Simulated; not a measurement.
YCu: several calculations on one system

**1. Relaxation**

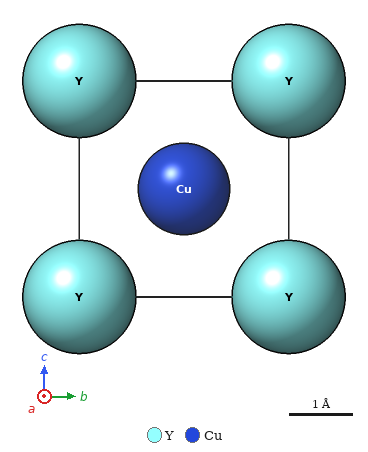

This is the input geometry for a relaxation of crystalline YCu (set up in P4/mmm). Style: spheres-only. Shown: the cell of the calculation, along the a axis.

Case: biaxial strain in the a-b plane of -2.0 %; c and atoms relaxed.

Computed with an electronic-structure code, DFT PBEsol, scalar-relativistic, plane waves, PAW.

The input:
```yaml
crystal:
  lattice:
    - [3.3559448869, 0.0, 0.0]
    - [0.0, 3.3559448869, 0.0]
    - [0.0, 0.0, 3.4655267607]
  atoms:
    - { symbol: "Y", position: [0.0, 0.0, 0.0] }
    - { symbol: Cu, position: [0.5, 0.5, 0.5] }
basis:
  ecutwfc: 420
kpoints:
  mp_grid: { grid: [12, 12, 12] }
hamiltonian:
  xc: pbesol
scf:
  occupations: { method: gaussian, width: 0.1 }
output:
  forces: true
  stress: true
  eigenvalues: true
relax:
  adjacent_minimum: "off"
  f_tol: 0.008
  max_steps: 40
  cell: { stress_tol: 0.015, fix: [a, b, gamma] }
```

Launched with:
```bash
dft run input.yaml --threads 1 --pin off --max-ram 1331MiB --backend cpu --events-out ev --progress --plain --runs-dir out
```

Question: Where does the relaxation end?

Answer: No atom moves by more than 0.005 Å relative to the cell. Cell: a = b unchanged at 3.356 Å, c 3.466 → 3.488 Å (+0.6 %). Volume +0.6 %. Near-neighbour distances that change, for instance: Y1–Y1 3.466 → 3.488 Å, Y1–Cu2 2.938 → 2.945 Å. The space group stays P4/mmm (No. 123). Over 2 accepted moves (3 points after the start) the energy falls by 0.3 meV per atom. All forces vanish by symmetry, so only the cell relaxes. Pressure: 2.37 GPa at the start and 1.81 GPa at the end. At 1 point the geometry stayed and the basis and grid were re-selected for the new cell (energy shift of less than 0.05 meV per atom at most each time). The run took of the order of 26 core-seconds on a shared host.

**2. Relaxation**

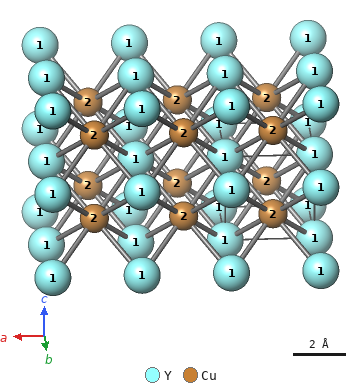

A crystal of YCu (set up in Pm-3m), before the relaxation. A ball-and-stick model of the cell of the calculation, repeated 3 × 2 × 2 with one cell outlined, seen from a free direction.

These are results of DFT PBEsol, scalar-relativistic, plane waves, PAW, not measurements.

Input file:
```yaml
crystal:
  lattice:
    - [3.45811539, 0.0, 0.0]
    - [0.0, 3.45811539, 0.0]
    - [0.0, 0.0, 3.45811539]
  atoms:
    - { symbol: "Y", position: [0.0, 0.0, 0.0] }
    - { symbol: Cu, position: [0.5, 0.5, 0.5] }
basis:
  ecutwfc: 420
kpoints:
  mp_grid: { grid: [12, 12, 12] }
hamiltonian:
  xc: pbesol
scf:
  occupations: { method: gaussian, width: 0.1 }
output:
  forces: true
  stress: true
  eigenvalues: true
relax:
  adjacent_minimum: "off"
  f_tol: 0.005
  max_steps: 80
  cell: { stress_tol: 0.05 }
```

Run as
```bash
dft run input.yaml --threads 1 --pin off --max-ram 1331MiB --backend cpu --events-out ev --progress --plain --runs-dir out
```

What does the optimiser find from here?

No atom moves by more than 0.005 Å relative to the cell. The drawn cell changes as follows: a = b = c 3.458 → 3.424 Å (−1.0 %); the volume changes by −2.9 %. Some distances before and after: Y1–Y1 3.458 → 3.424 Å, Y1–Cu2 2.995 → 2.966 Å. Over 3 accepted moves (4 points after the start) the energy falls by 8.3 meV per cell of the calculation. All forces vanish by symmetry, so only the cell relaxes. The pressure goes from −2.16 to 0.00 GPa. At 1 point the geometry stayed and the basis and grid were re-selected for the new cell (energy shift of 0.2 meV per cell of the calculation at most each time).

Step by step:

```
step  E − E(0), meV/atom  pressure, GPa  volume, Å³/atom                      note
   0                0.00          -2.16           20.677                          
   1               -2.62           1.48           19.715                          
   2               -4.21          -0.06           20.095                          
   3               -4.22           0.00           20.079                          
   4               -4.13           0.00           20.079  same geometry, new basis
```

The end point in the same view:

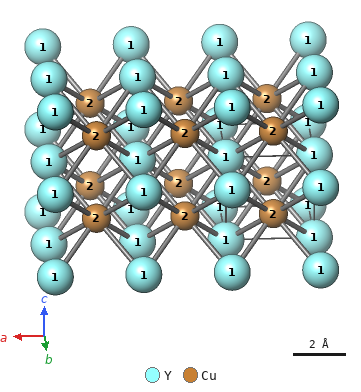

**3. Series**

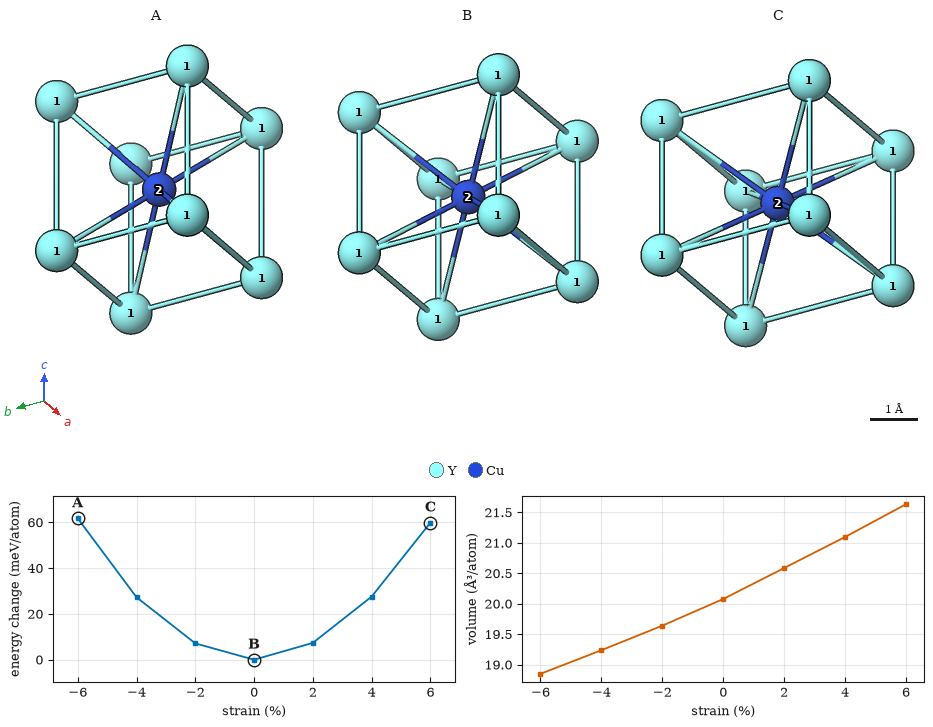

Members of a series of calculations on solid YCu (set up in Pm-3m), marked on the first curve. A ball-and-stick model of the cell of the calculation, seen from a free direction.

Theory: DFT PBEsol, scalar-relativistic, plane waves, PAW. Set-up: plane-wave cutoff 420 eV; k-point mesh 12 × 12 × 12; occupations gaussian; smearing width 0.1 eV; no spin polarisation.

Describe the series.

Answer. Biaxial strain in the a–b plane, c and atoms relaxed. A (strain −6.0 %): energy change 61.8 meV/atom, volume 18.85 Å³ per atom. B (strain 0.0 %): energy change 0.0 meV/atom, volume 20.08 Å³ per atom. C (strain 6.0 %): energy change 59.9 meV/atom, volume 21.63 Å³ per atom. The rest compares A with C. Cell: a = b 3.219 → 3.630 Å (+12.8 %), c 3.638 → 3.284 Å (−9.7 %). Volume +14.8 %. Near-neighbour distances before and after: Y–Y 3.219 → 3.630 Å, Cu–Cu 3.219 → 3.630 Å, Y–Y 3.638 → 3.284 Å.
